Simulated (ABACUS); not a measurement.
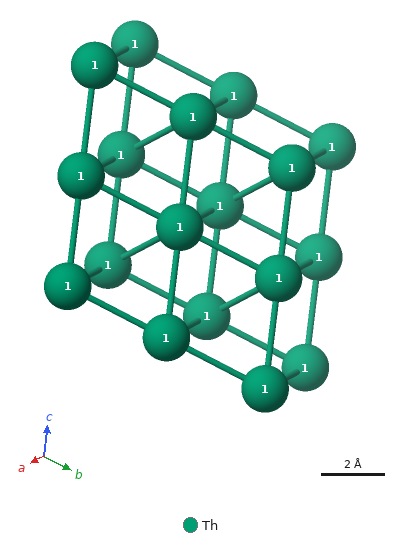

**Figure 1.** The structure as given in the input (ball-and-stick view of the cell of the calculation, repeated 1 × 2 × 2, seen slightly off an axis; atoms are numbered from 1 in the order of the input). Near neighbours in the crystal (not all of them lie inside the picture): Th has 8 Th at 3.56 Å.

## Fields calculation of Th (part 1 of 3)

Th (Im-3m, 1 atom in the cell), computed with Kohn-Sham DFT of a periodic cell, LDA-PW92, spin-orbit coupling, PseudoDojo NC FR 0.4 PBE standard, unnamed-code NC actinides, spin-polarised (ABACUS 3.10.1).

The structure derives from an entry of the Crystallography Open Database.

### Output
```
ABACUS v3.10.1

               Atomic-orbital Based Ab-initio Computation at UStc

 ------------------------------------------------------------------------------------

 READING GENERAL INFORMATION
                           global_out_dir = OUT.Th/
                           global_in_card = INPUT
                               pseudo_dir = ./
                              orbital_dir = ./
                                    DSIZE = 4
                                    GSIZE = 1

 READING UNITCELL INFORMATION
                                    ntype = 1
                  lattice constant (Bohr) = 1.88973
              lattice constant (Angstrom) = 1

 READING ATOM TYPE 1
                               atom label = Th
                      L=0, number of zeta = 2
                      L=1, number of zeta = 1
                      L=2, number of zeta = 2
                      L=3, number of zeta = 1
             number of atom for this type = 1
               magnetization of element 1 = [ 0, 0, 0 ]

                        TOTAL ATOM NUMBER = 1
DIRECT COORDINATES
    atom                   x                   y                   z     mag                  vx                  vy                  vz
taud_Th1            0.0000000000        0.0000000000        0.0000000000  0.0000        0.0000000000        0.0000000000        0.0000000000

                          Volume (Bohr^3) = 234.257
                             Volume (A^3) = 34.7132

 Lattice vectors: (Cartesian coordinate: in unit of a_0)
               -2.055              +2.055              +2.055
               +2.055              -2.055              +2.055
               +2.055              +2.055              -2.055
 Reciprocal vectors: (Cartesian coordinate: in unit of 2 pi/a_0)
                   +0           +0.243309           +0.243309
            +0.243309                  +0           +0.243309
            +0.243309           +0.243309                  +0
 The esolver type has been set to : ksdft_lcao

                PAO radial cut off (Bohr) = 7

 Read in pseudopotential file is Th.upf
                     pseudopotential type = NC
          exchange-correlation functional = PBE
                 nonlocal core correction = 1
                        valence electrons = 22
                                     lmax = 3
                           number of zeta = 10
                     number of projectors = 14
                           L of projector = 0
                           L of projector = 0
                           L of projector = 1
                           L of projector = 1
                           L of projector = 1
                           L of projector = 1
                           L of projector = 2
                           L of projector = 2
                           L of projector = 2
                           L of projector = 2
                           L of projector = 3
                           L of projector = 3
                           L of projector = 3
                           L of projector = 3
 XC functional updated to : LDA_X+LDA_C_PW
          exchange-correlation functional = LDA_X+LDA_C_PW
     initial pseudo atomic orbital number = 44

 SETUP THE ELECTRONS NUMBER
            electron number of element Th = 22
      total electron number of element Th = 22
            AUTOSET number of electrons:  = 22
                           occupied bands = 22
                                   NLOCAL = 44
                                   NBANDS = 30
                                   NBANDS = 30
                                   NLOCAL = 44

%%%%%%%%%%%%%%%%%%%%%%%%%%%%%%%%%%%%%%%%%%%%%%%%%%%%%%%%%%%%%%%%%%%%%%%%%%%%%%%%%%%%%%%%%%%%%%%%%%%%%%%%%%
 Warning: the number of valence electrons in pseudopotential > 4 for Th: [Rn] 6d2 7s2
 Pseudopotentials with additional electrons can yield (more) accurate outcomes, but may be less efficient.
 If you're confident that your chosen pseudopotential is appropriate, you can safely ignore this warning.
%%%%%%%%%%%%%%%%%%%%%%%%%%%%%%%%%%%%%%%%%%%%%%%%%%%%%%%%%%%%%%%%%%%%%%%%%%%%%%%%%%%%%%%%%%%%%%%%%%%%%%%%%%

 SETUP THE PLANE WAVE BASIS
 energy cutoff for charge/potential (unit:Ry) = 400
            fft grid for charge/potential = [ 45, 45, 45 ]
                        fft grid division = [ 3, 3, 3 ]
        big fft grid for charge/potential = [ 15, 15, 15 ]
                                     nbxx = 900
                                     nrxx = 24300

 SETUP PLANE WAVES FOR CHARGE/POTENTIAL
                    number of plane waves = 31533
                         number of sticks = 1351

 PARALLEL PW FOR CHARGE/POTENTIAL
     PROC   COLUMNS(POT)             PW
        1            338           7884
        2            338           7884
        3            338           7884
        4            337           7881
 --------------- sum -------------------
        4           1351          31533
                            number of |g| = 278
                                  max |g| = 36.1116
                                  min |g| = 0.118399

----------- Double Check Mixing Parameters Begin ------------
mixing_type: broyden
mixing_beta: 0.4
mixing_gg0: 1
mixing_gg0_min: 0.1
mixing_beta_mag: 1.6
mixing_gg0_mag: 0
mixing_ndim: 8
----------- Double Check Mixing Parameters End ------------

 SETUP K-POINTS
                                    nspin = 4
                   Input type of k points = Monkhorst-Pack(Gamma)
                                   nkstot = 216
K-POINTS DIRECT COORDINATES
 KPOINTS    DIRECT_X    DIRECT_Y    DIRECT_Z  WEIGHT
       1  0.00000000  0.00000000  0.00000000  0.0046
       2  0.16666667  0.00000000  0.00000000  0.0046
       3  0.33333333  0.00000000  0.00000000  0.0046
       4  0.50000000  0.00000000  0.00000000  0.0046
       5  0.66666667  0.00000000  0.00000000  0.0046
       6  0.83333333  0.00000000  0.00000000  0.0046
       7  0.00000000  0.16666667  0.00000000  0.0046
       8  0.16666667  0.16666667  0.00000000  0.0046
       9  0.33333333  0.16666667  0.00000000  0.0046
      10  0.50000000  0.16666667  0.00000000  0.0046
      11  0.66666667  0.16666667  0.00000000  0.0046
      12  0.83333333  0.16666667  0.00000000  0.0046
      13  0.00000000  0.33333333  0.00000000  0.0046
      14  0.16666667  0.33333333  0.00000000  0.0046
      15  0.33333333  0.33333333  0.00000000  0.0046
      16  0.50000000  0.33333333  0.00000000  0.0046
      17  0.66666667  0.33333333  0.00000000  0.0046
      18  0.83333333  0.33333333  0.00000000  0.0046
      19  0.00000000  0.50000000  0.00000000  0.0046
      20  0.16666667  0.50000000  0.00000000  0.0046
      21  0.33333333  0.50000000  0.00000000  0.0046
      22  0.50000000  0.50000000  0.00000000  0.0046
      23  0.66666667  0.50000000  0.00000000  0.0046
      24  0.83333333  0.50000000  0.00000000  0.0046
      25  0.00000000  0.66666667  0.00000000  0.0046
      26  0.16666667  0.66666667  0.00000000  0.0046
      27  0.33333333  0.66666667  0.00000000  0.0046
      28  0.50000000  0.66666667  0.00000000  0.0046
      29  0.66666667  0.66666667  0.00000000  0.0046
      30  0.83333333  0.66666667  0.00000000  0.0046
[... 186 further k points ...]

           k-point number in this process = 216
       minimum distributed K point number = 216

[... K-POINTS CARTESIAN COORDINATES: 216 rows ...]

[... K-POINTS DIRECT COORDINATES: 216 rows ...]

 SETUP PLANE WAVES FOR WAVE FUNCTIONS
     energy cutoff for wavefunc (unit:Ry) = 100
              fft grid for wave functions = [ 45, 45, 45 ]
                    number of plane waves = 7419
                         number of sticks = 523

 PARALLEL PW FOR WAVE FUNCTIONS
     PROC   COLUMNS(POT)             PW
        1            130           1854
        2            131           1855
        3            131           1855
        4            131           1855
 --------------- sum -------------------
        4            523           7419

 SET NONLOCAL PSEUDOPOTENTIAL PROJECTORS
 max number of nonlocal projetors among all species is 14

 -------------------------------------------
 SELF-CONSISTENT
 -------------------------------------------

 SETUP SEARCHING RADIUS FOR PROGRAM TO SEARCH ADJACENT ATOMS
                  longest orb rcut (Bohr) = 7
   longest nonlocal projector rcut (Bohr) = 2.18
                     search radius (Bohr) = 18.4
              searching radius is (Bohr)) = 18.4
         searching radius unit is (Bohr)) = 1.89
                         PeriodicBoundary = 1
                        Radius(unit:lat0) = 9.72
                                   glayer = [ 5, 5, 5 ]
                             glayer_minus = [ 4, 4, 4 ]

Find the coordinate range of the input atom(unit:lat0).
                                  min_tau = [ -24.7, -24.7, -24.7 ]
                                  max_tau = [ 24.7, 24.7, 24.7 ]
                                BoxNumber = [ 9, 9, 9 ]

 SETUP EXTENDED REAL SPACE GRID FOR GRID INTEGRATION
                          real space grid = [ 45, 45, 45 ]
                 big cell numbers in grid = [ 15, 15, 15 ]
             meshcell numbers in big cell = [ 3, 3, 3 ]
                        extended fft grid = [ 20, 20, 20 ]
                dimension of extened grid = [ 56, 56, 56 ]
                            UnitCellTotal = 125
              Atom number in sub-FFT-grid = 1
    Local orbitals number in sub-FFT-grid = 44
                                ParaV.nnr = 31460
                                 init_chg = atomic

 LCAO ALGORITHM --------------- ION=   1  ELEC=   1--------------------------------
total magnetism (Bohr mag/cell)	5.55969e-16	-7.53927e-16	-6.85443e-16
       absolute magnetism (Bohr mag/cell) = 2.82679e-15

 Density error is 0.0165404598204
----------------------------------------------------------
     Energy           Rydberg                 eV
----------------------------------------------------------
 E_KohnSham     -346.9443192078      -4720.4196299563
 E_Harris       -348.5576656229      -4742.3703340498
 E_Fermi        1.2876035708         17.5187453276
----------------------------------------------------------

 LCAO ALGORITHM --------------- ION=   1  ELEC=   2--------------------------------
total magnetism (Bohr mag/cell)	1.6351e-15	-1.21596e-15	-6.46095e-16
       absolute magnetism (Bohr mag/cell) = 4.24039e-15

 Density error is 0.00942783010238
----------------------------------------------------------
     Energy           Rydberg                 eV
----------------------------------------------------------
 E_KohnSham     -346.9414962184      -4720.3812212152
 E_Harris       -347.8511302099      -4732.7574265949
 E_Fermi        1.2821097414         17.4439979441
----------------------------------------------------------

 LCAO ALGORITHM --------------- ION=   1  ELEC=   3--------------------------------
total magnetism (Bohr mag/cell)	-1.12115e-16	7.36361e-16	-3.19229e-15
       absolute magnetism (Bohr mag/cell) = 3.94895e-15

 Density error is 0.00102706125898
----------------------------------------------------------
     Energy           Rydberg                 eV
----------------------------------------------------------
 E_KohnSham     -346.9421167535      -4720.3896640291
 E_Harris       -346.9351067942      -4720.2942886402
 E_Fermi        1.2746060387         17.3419048310
----------------------------------------------------------

 LCAO ALGORITHM --------------- ION=   1  ELEC=   4--------------------------------
total magnetism (Bohr mag/cell)	-2.94262e-16	9.73132e-17	-7.77259e-16
       absolute magnetism (Bohr mag/cell) = 2.39532e-15

 Density error is 0.000548457685545
----------------------------------------------------------
     Energy           Rydberg                 eV
----------------------------------------------------------
 E_KohnSham     -346.9421085854      -4720.3895528960
 E_Harris       -346.9973320693      -4721.1409069409
 E_Fermi        1.2750003700         17.3472699839
----------------------------------------------------------

 LCAO ALGORITHM --------------- ION=   1  ELEC=   5--------------------------------
total magnetism (Bohr mag/cell)	8.94696e-16	1.75686e-15	-9.11398e-16
       absolute magnetism (Bohr mag/cell) = 3.99815e-15

 Density error is 2.87898929005e-05
----------------------------------------------------------
     Energy           Rydberg                 eV
----------------------------------------------------------
 E_KohnSham     -346.9421108922      -4720.3895842818
 E_Harris       -346.9437413983      -4720.4117684557
 E_Fermi        1.2745626326         17.3413142611
----------------------------------------------------------

 LCAO ALGORITHM --------------- ION=   1  ELEC=   6--------------------------------
total magnetism (Bohr mag/cell)	1.57701e-15	-1.84937e-16	1.05521e-15
       absolute magnetism (Bohr mag/cell) = 3.52056e-15

 Density error is 1.17456660389e-06
----------------------------------------------------------
     Energy           Rydberg                 eV
----------------------------------------------------------
 E_KohnSham     -346.9421108940      -4720.3895843063
 E_Harris       -346.9421190950      -4720.3896958861
 E_Fermi        1.2745438209         17.3410583156
----------------------------------------------------------

 LCAO ALGORITHM --------------- ION=   1  ELEC=   7--------------------------------
total magnetism (Bohr mag/cell)	1.24216e-15	-1.20655e-15	-1.63855e-15
       absolute magnetism (Bohr mag/cell) = 3.37029e-15

 Density error is 3.60893461176e-07
----------------------------------------------------------
     Energy           Rydberg                 eV
----------------------------------------------------------
 E_KohnSham     -346.9421108941      -4720.3895843071
 E_Harris       -346.9420851348      -4720.3892338346
 E_Fermi        1.2745434087         17.3410527070
----------------------------------------------------------

 LCAO ALGORITHM --------------- ION=   1  ELEC=   8--------------------------------
total magnetism (Bohr mag/cell)	1.72159e-17	-9.48103e-17	2.68291e-15
       absolute magnetism (Bohr mag/cell) = 3.42597e-15

 Density error is 1.59872874417e-08
----------------------------------------------------------
     Energy           Rydberg                 eV
----------------------------------------------------------
 E_KohnSham     -346.9421108940      -4720.3895843064
 E_KS(sigma->0) -346.9406409337      -4720.3695844709
 E_Harris       -346.9421116072      -4720.3895940094
 E_band         -46.8735469858       -637.7473244769
 E_one_elec     -159.4465129678      -2169.3811025931
 E_Hartree      75.0212239461        1020.7161166004
 E_xc           -35.7287451555       -486.1145165040
 E_Ewald        -226.7851367963      -3085.5700821387
 E_entropy(-TS) -0.0029399205        -0.0399996710
 E_descf        0.0000000000         0.0000000000
 E_exx          0.0000000000         0.0000000000
 E_Fermi        1.2745436316         17.3410557396
----------------------------------------------------------

 charge density convergence is achieved
 final etot is -4720.3895843 eV
 EFERMI = 17.34105574 eV
The vacuum level is 16.97141984 eV
```

A run of the ABACUS calculation behind this took 5.3 s (wall time) on 4 MPI ranks of Intel Xeon 6975P-C (Granite Rapids). The host was shared with other jobs.
